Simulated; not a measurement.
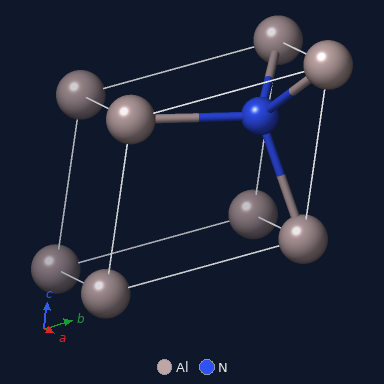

System: AlN, space group F-43m (No. 216). The picture shows the cell.

Starting cell:
```yaml
crystal:
  lattice:
    - [0.00000, 2.18399, 2.18399]
    - [2.18399, 0.00000, 2.18399]
    - [2.18399, 2.18399, 0.00000]
  atoms:
    - { symbol: Al, position: [0.00000, 0.00000, 0.00000] }
    - { symbol: N, position: [0.75000, 0.75000, 0.75000] }
```

Displacement pattern for amplitude 1 (x, y, z for each atom, in the order of the cell):
| atom | x | y | z |
| --- | --- | --- | --- |
| Al1 | 0.00 | 0.00 | −0.52 |
| N2 | 0.00 | 0.00 | 1.00 |

Method: a normal mode of the cell frozen into a crystal at growing amplitude, by plane-wave density functional theory with PAW datasets, free energies less that of the undisturbed cell; scalar-relativistic. Level: LDA, no spin polarisation.

- wave cutoff: 420 eV
- k mesh: 10×10×10
- occupations: Gaussian
- smearing width: 0.05 eV
- k shift: (0, 0, 0) (mesh steps)
- start: as given

The points at mode amplitude −0.225, −0.075, 0.15 and 0.3 follow from computed ones by symmetry.

Describe the result: the energy change and force along the mode against mode amplitude. The mode amplitude takes the values −0.3000, −0.2250, −0.1500, −0.0750, 0.0000, 0.0375, 0.0750, 0.1125, 0.1500, 0.1875, 0.2250, 0.2625, 0.3000 Å.

The energy rises on both sides of the starting structure, which is therefore the lowest of these points. The energy change is 1322.8 meV/cell at mode amplitude −0.3000 Å and 1322.8 meV/cell at 0.3000 Å; the lowest computed point is at mode amplitude 0.0000 Å (0.0 meV/cell), and no other minimum shows. The force along the mode falls from 7.8 eV/Å at mode amplitude −0.3000 Å to −7.8 eV/Å at 0.3000 Å, and changes sign near 0.000 Å. The harmonic force constant k (E = k x²/2 near the start) is 32.8 eV/Å².

```csv
"mode amplitude, largest move (Å)",energy change (meV/cell),force along the mode (eV/Å)
-0.3000,1322.8,7.8
-0.2250,781.6,6.5
-0.1500,359.3,4.7
-0.0750,91.6,2.4
0.0000,0.0,0.0
0.0375,23.0,-1.2
0.0750,91.6,-2.4
0.1125,204.5,-3.6
0.1500,359.3,-4.7
0.1875,553.0,-5.7
0.2250,781.6,-6.5
0.2625,1040.1,-7.2
0.3000,1322.8,-7.8
```

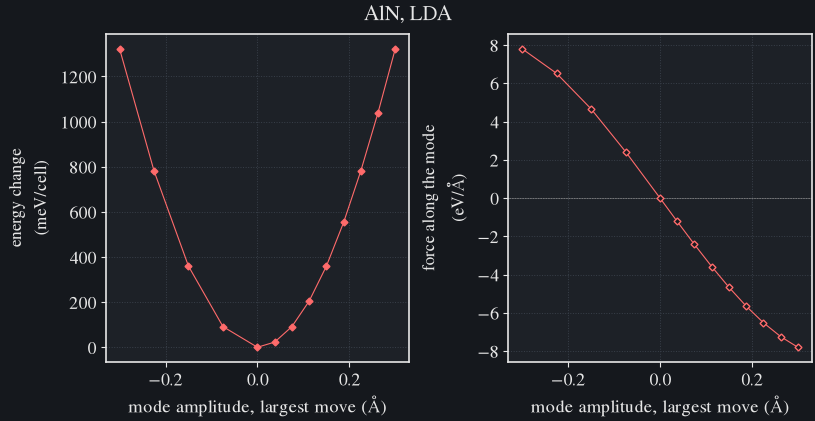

Limits of the calculation: reference crystal is not relaxed.

Time and hardware: 9 of the runs behind this (LDA single point; inputs of 2 atoms) needed 1.3 to 3.8 s of wall time each (median 2.6 s), on 1 to 2 threads of Arm Neoverse N1 or Arm Neoverse V2. Launch command of the longest: `dft run input.yaml --threads 2 --pin off --max-ram 5120MiB --backend cpu --events-out ev --progress --plain --runs-dir out`. The hosts were shared with other jobs. The program was a development build.
